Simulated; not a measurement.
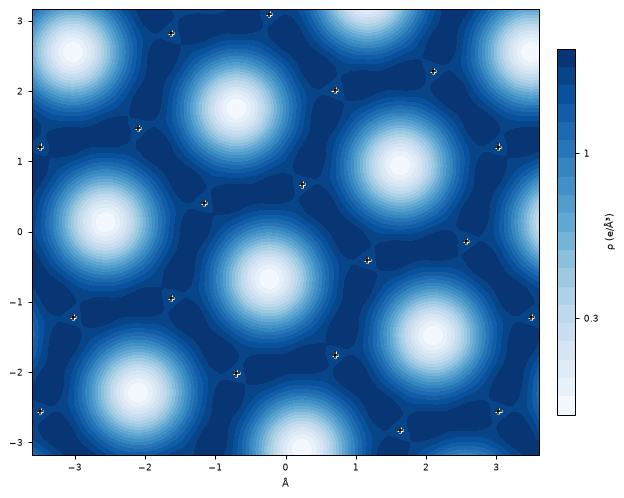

The valence charge density (pseudo) on a plane through atoms (crosses mark nuclei in the plane).

All numbers below come from DFT PBE, scalar-relativistic, plane waves, PAW.

Candidates:
A. In6P6N (cell charge −2, with a compensating background) (cell with a defect), a = 6.91 Å, b = 7.29 Å, c = 7.29 Å, α = 120.00°, β = 90.00°, γ = 90.00°. Spin-polarised.
B. C (cell with a defect), a = 6.53 Å, b = 6.53 Å, c = 9.37 Å, α = 69.61°, β = 69.61°, γ = 60.00°. 
C. Cu, a = 3.63 Å, b = 3.63 Å, c = 3.63 Å, α = 90.00°, β = 90.00°, γ = 90.00°. Space group Fm-3m; computed without spin polarisation.

Which candidate gave the map?

Candidate B: C on the (001) plane of the calculation cell, which holds C. C–C (1.42 Å): ρ at the midpoint is about 2 e/Å³. C–C (1.42 Å): the density is about 2 e/Å³ at the midpoint.

Time and hardware: 3 timed runs behind this needed 4.4 s to 12 min of wall time each, on 1 to 4 threads of AMD EPYC 9R45 (Zen 5) or Arm Neoverse V1. The hosts were shared, so the times are rough. The program was a development build.
